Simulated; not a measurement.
## What a change does: single-point calculation on BN

System: BN (Cm, 2 atoms in the cell).
Method of run A: DFT r2SCAN, scalar-relativistic, plane waves, PAW, no spin polarisation.

The structure derives from a Materials Project entry. Text and figures count atoms from 1; the logs count them from 0 in places.

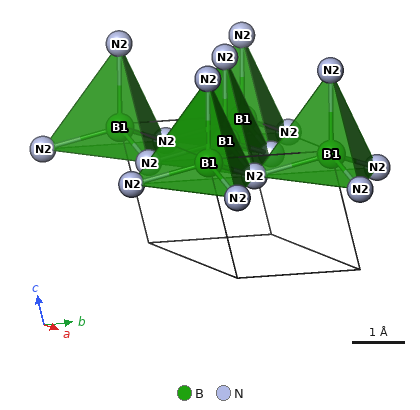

The structure as given in the input (polyhedral view of the cell 2 times as large as that of the calculation, set on its symmetry axes, seen slightly off an axis; polyhedra are completed across the faces of the cell; atoms are numbered from 1 in the order of the input). An atom can appear more than once, as a periodic image.

The input, run A:
```yaml
crystal:
  lattice:
    - [0.0, 1.813001, 1.813001]
    - [1.813001, 0.0, 1.813001]
    - [1.813001, 1.813001, 0.0]
  atoms:
    - { symbol: B, position: [-0.0292515054, 0.0292515054, 0.0] }
    - { symbol: "N", position: [0.75, 0.75, 0.75] }
basis:
  ecutwfc: 500
kpoints:
  mp_grid: { grid: [12, 12, 12] }
hamiltonian:
  xc: r2scan
scf:
  occupations: { method: gaussian, width: 0.05 }
output:
  forces: true
  stress: true
  eigenvalues: true
```

Launched with:
```bash
dft run input.yaml --threads 1 --pin off --max-ram 2560MiB --backend cpu --events-out ev --progress --plain --runs-dir out
```

Hardware: 1 thread of Intel Xeon @ 2.50GHz (Skylake/Cascade Lake), 189 GiB of memory available, shared host.

Output, shortened to warnings, some set-up lines, iterations and results (run A):
```
Basis set: ecut = 500 eV, 307 PW (Γ), exchange–correlation on 80×80×80 points (64 copies of the dense FFT grid, shifted against one another)
Symmetry: 2 space group operations
k-points: 476 of 1728 (time reversal used)
Initial density: superposition of atomic densities (neutral atoms: chi_scale 0, normalization atom), corrected by the library's trained network
[...]
SCF iter   1: F=—  HF=-543.847784 eV  |F-HF|=—  |Δ(HF+E_count)|=         —  Δρ=1.18e-2  dr2=1.29e-2  dr2_τ=3.19e-1  ethr=1.77e-3  ⟨swp⟩=4.6  Hψ=25144  notcnv=0
SCF iter   2: F=—  HF=-543.937300 eV  |F-HF|=—  |Δ(HF+E_count)|=   8.95e-2  Δρ=6.50e-3  dr2=1.83e-3  dr2_τ=2.50e-4  ethr=1.61e-4  ⟨swp⟩=2.0  Hψ=11424  notcnv=0
SCF iter   3: F=—  HF=-543.937569 eV  |F-HF|=—  |Δ(HF+E_count)|=   2.69e-4  Δρ=1.73e-3  dr2=1.33e-4  dr2_τ=3.03e-5  ethr=2.28e-5  ⟨swp⟩=1.8  Hψ=4638  notcnv=0
SCF iter   4: F=—  HF=-543.937587 eV  |F-HF|=—  |Δ(HF+E_count)|=   1.82e-5  Δρ=1.73e-4  dr2=1.99e-6  dr2_τ=2.03e-7  ethr=1.66e-6  ⟨swp⟩=2.0  Hψ=5702  notcnv=0
SCF iter   5: F=—  HF=-543.937587 eV  |F-HF|=—  |Δ(HF+E_count)|=   2.15e-8  Δρ=6.57e-5  dr2=4.14e-7  dr2_τ=1.88e-8  ethr=2.48e-8  ⟨swp⟩=2.6  Hψ=5732  notcnv=0
SCF iter   6: F=-543.937587 eV  HF=-543.937587 eV  |F-HF|=2.98e-9  |Δ(HF+E_count)|=   1.54e-8  Δρ=1.17e-5  dr2=1.20e-8  dr2_τ=2.82e-10  ethr=1.25e-9  ⟨swp⟩=5.0  Hψ=19040  …
SCF 1 converged in 6 iterations: F = -543.937587 eV  dr2 = 1.20e-8
SCF converged after 6 iterations
Free energy (F): -543.937587 eV
Harris-Foulkes:  -543.937587 eV  (|F-HF|=2.98e-9)
Internal energy: -543.937587 eV  (E = F + TS)
E sigma→0 (E₀):  -543.937587 eV
Fermi energy:    13.632874 eV
--- Per-component energies (eV) ---
  E_band       = 21.105410
  E_kinetic    = 185.454046
  E_local      = -176.489139  (includes V_loc(G=0)·N_el)
  E_nonlocal   = 55.841572
  E_hartree    = 49.984395
  E_xc         = -92.173455
  E_vxc        = -127.572681  (∫ρ·V_xc dr)
  E_paw        = -209.423549  (= ΣΔE_a)
  E_vpaw       = -23.090704  (= ΣTr[D̂ρ^β])
  E_aug_tail   = 0.000020  (compensation charges beyond the density's cutoff)
  E_vtau       = 6.994754  (kinetic-family band-sum trace: ∫τ·v_τ [+ j·A + Jᵃ·Aᵃ] dr)
  E_ewald      = -357.083471
  E_core_change = -0.048007  (= ΣΔE_core)
  E_smearing   = -0.000000  (= −TS)
  E_closure    = 0.000000  (closes the sum)
  Σ components = -543.937587   (vs F -543.937587, Δ=0.00e0)
--- Forces (eV/Å), atoms counted from 1 ---
  atom   1  B     -1.25187663     1.25187663    -0.26475632
  atom   2  N      1.25187489    -1.25187489     0.26474749
  max |Σ_I F_I| component: 8.84e-6 eV/Å
--- Stress (GPa, compression-positive) ---
       -3.628115      -1.762494       0.160264
       -1.762494      -3.628115      -0.160264
        0.160239      -0.160239      -3.321358
  P = ⅓ Tr σ = -3.5259 GPa (-35.259 kbar)
```

Run B used a changed input.

The two runs side by side:

```tsv
quantity	run A	run B
outcome	converged	converged
free energy per atom (eV)	−271.9688	−272.0011
gap on the mesh (eV)	4.28	4.87
pressure (GPa)	−3.53	−5.11
largest force (eV/Å)	1.790	0.296
SCF iterations	6	6
irreducible k-points	476	476
plane waves at Γ	307	307
wall time (shared host)	19 s	20 s
```

What was changed in the input?

The change (lines with − go, lines with + come):
```diff
-    - { symbol: B, position: [-0.0292515054, 0.0292515054, 0.0] }
+    - { symbol: B, position: [-0.0048752509, 0.0048752509, 0.0] }
```

With the same functional and potentials, run B lies 32.3 meV per atom lower. The gap on the mesh goes from 4.28 to 4.87 eV. The pressure goes from −3.53 to −5.11 GPa. The largest force goes from 1.790 to 0.296 eV/Å. The number of SCF iterations is the same.

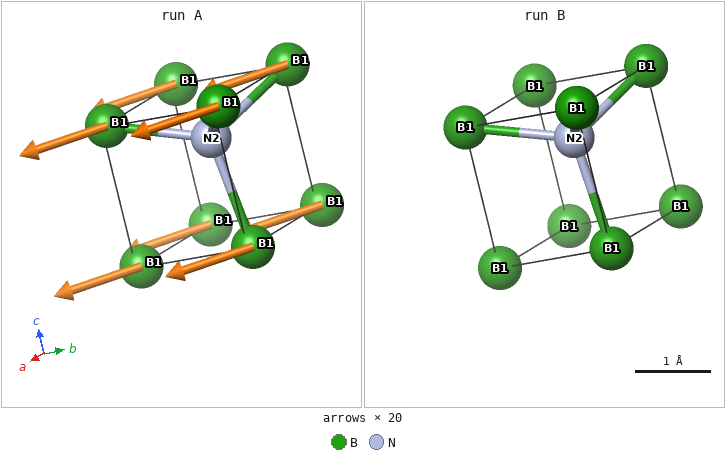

The two input geometries at one scale (ball-and-stick view of the cell of the calculation, seen slightly off an axis). The orange arrows on the first give the shifts of the atoms relative to the cell, magnified 20 times. B1 moves most: 0.062 Å. N stays in place. The cell stays as it was. Among the contacts that change: B1–N2 1.632 → 1.580 Å.

Output, shortened to warnings, some set-up lines, iterations and results (run B):
```
Basis set: ecut = 500 eV, 307 PW (Γ), exchange–correlation on 80×80×80 points (64 copies of the dense FFT grid, shifted against one another)
Symmetry: 2 space group operations
k-points: 476 of 1728 (time reversal used)
Initial density: superposition of atomic densities (neutral atoms: chi_scale 0, normalization atom), corrected by the library's trained network
[...]
SCF iter   1: F=—  HF=-543.911732 eV  |F-HF|=—  |Δ(HF+E_count)|=         —  Δρ=1.18e-2  dr2=1.27e-2  dr2_τ=3.17e-1  ethr=1.77e-3  ⟨swp⟩=4.6  Hψ=25099  notcnv=0
SCF iter   2: F=—  HF=-544.001901 eV  |F-HF|=—  |Δ(HF+E_count)|=   9.02e-2  Δρ=6.48e-3  dr2=1.82e-3  dr2_τ=2.45e-4  ethr=1.59e-4  ⟨swp⟩=2.0  Hψ=11424  notcnv=0
SCF iter   3: F=—  HF=-544.002157 eV  |F-HF|=—  |Δ(HF+E_count)|=   2.57e-4  Δρ=1.72e-3  dr2=1.31e-4  dr2_τ=3.00e-5  ethr=2.27e-5  ⟨swp⟩=1.9  Hψ=4699  notcnv=0
SCF iter   4: F=—  HF=-544.002174 eV  |F-HF|=—  |Δ(HF+E_count)|=   1.68e-5  Δρ=1.74e-4  dr2=2.01e-6  dr2_τ=2.01e-7  ethr=1.63e-6  ⟨swp⟩=2.0  Hψ=5712  notcnv=0
SCF iter   5: F=—  HF=-544.002175 eV  |F-HF|=—  |Δ(HF+E_count)|=   6.75e-7  Δρ=6.72e-5  dr2=4.35e-7  dr2_τ=1.95e-8  ethr=2.51e-8  ⟨swp⟩=2.6  Hψ=5709  notcnv=0
SCF iter   6: F=-544.002175 eV  HF=-544.002175 eV  |F-HF|=3.69e-9  |Δ(HF+E_count)|=   1.47e-8  Δρ=1.23e-5  dr2=1.35e-8  dr2_τ=2.88e-10  ethr=1.25e-9  ⟨swp⟩=5.0  Hψ=19040  …
SCF 1 converged in 6 iterations: F = -544.002175 eV  dr2 = 1.35e-8
SCF converged after 6 iterations
Free energy (F): -544.002175 eV
Harris-Foulkes:  -544.002175 eV  (|F-HF|=3.69e-9)
Internal energy: -544.002175 eV  (E = F + TS)
E sigma→0 (E₀):  -544.002175 eV
Fermi energy:    13.411411 eV
--- Per-component energies (eV) ---
  E_band       = 21.142795
  E_kinetic    = 185.352786
  E_local      = -176.092215  (includes V_loc(G=0)·N_el)
  E_nonlocal   = 55.768074
  E_hartree    = 49.870211
  E_xc         = -92.164564
  E_vxc        = -127.555100  (∫ρ·V_xc dr)
  E_paw        = -209.397171  (= ΣΔE_a)
  E_vpaw       = -23.060257  (= ΣTr[D̂ρ^β])
  E_aug_tail   = 0.000020  (compensation charges beyond the density's cutoff)
  E_vtau       = 6.990377  (kinetic-family band-sum trace: ∫τ·v_τ [+ j·A + Jᵃ·Aᵃ] dr)
  E_ewald      = -357.291310
  E_core_change = -0.048007  (= ΣΔE_core)
  E_smearing   = -0.000000  (= −TS)
  E_closure    = -0.000000  (closes the sum)
  Σ components = -544.002175   (vs F -544.002175, Δ=0.00e0)
--- Forces (eV/Å), atoms counted from 1 ---
  atom   1  B     -0.20891240     0.20891240    -0.00736132
  atom   2  N      0.20890832    -0.20890832     0.00735410
  max |Σ_I F_I| component: 7.22e-6 eV/Å
--- Stress (GPa, compression-positive) ---
       -5.115144      -0.049144       0.017141
       -0.049144      -5.115144      -0.017141
        0.017141      -0.017141      -5.107102
  P = ⅓ Tr σ = -5.1125 GPa (-51.125 kbar)
```

For run B: The cell is under a tension of 5.1 GPa at this level, so it is not at its volume of zero pressure.
